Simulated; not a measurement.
# Run report: Si, single-point calculation

The run: single-point calculation of Si (I4/mmm, 1 atom in the cell). Method and program: DFT, PBE, dispersion d3bj, plane waves, PAW.

The structure derives from a Materials Project entry.

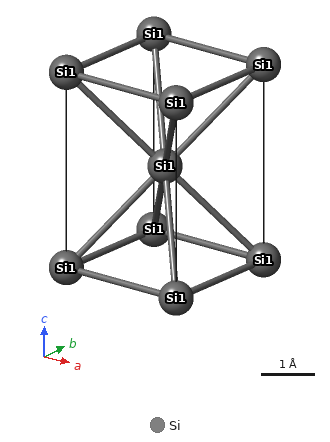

**Figure 1.** The structure as given in the input (ball-and-stick view of the cell 2 times as large as that of the calculation, set on its symmetry axes, seen at an oblique angle; atoms are numbered from 1 in the order of the input). Near neighbours in the crystal (not all of them lie inside the picture): Si has 12 Si at 2.69 to 2.76 Å.

## The input
```yaml
crystal:
  lattice:
    - [0.0, 1.9955464657, 1.9005204435]
    - [1.9005204435, 0.0, 1.9005204435]
    - [1.9005204435, 1.9955464657, 0.0]
  atoms:
    - { symbol: Si, position: [0.0, 0.0, 0.0], spin: 2.0 }
basis:
  ecutwfc: 420
kpoints:
  mp_grid: { grid: [28, 28, 28] }
hamiltonian:
  xc: pbe
  dispersion: d3bj
scf:
  occupations: { method: gaussian, width: 0.15 }
  max_iter: 50
output:
  forces: true
  eigenvalues: true
  stress: true
```

Hardware: 1 thread of Arm Neoverse V2, 24 GiB of memory available, shared host.

Launched with:
```bash
dft run input.yaml --threads 1 --pin off --max-ram 2560MiB --backend cpu --events-out ev --progress --plain --runs-dir out
```

## Output
```
Error: inconsistent input (magnetization.spin_polarized): false but per-atom `spin:`, `per_species`, `initial_magnetization`, `magnetic_field`, or `spin_locking` is set
```

## What the run reported

- outcome: refused by the program
- space group (tolerance 0.01 Å): I4/mmm (139)

## What went wrong

This input holds a deliberate fault: a moment without spin polarisation (`magnetization` and `crystal.atoms[0].spin`). The program refused the input: “inconsistent input (magnetization.spin_polarized): false but per-atom `spin:`, `per_species`, `initial_magnetization`, `magnetic_field`, or `spin_locking` is set”

Time and hardware: the run behind this lasted 0.02 s of wall time on one thread of Arm Neoverse V2. The machine was shared, and the program was a development build.
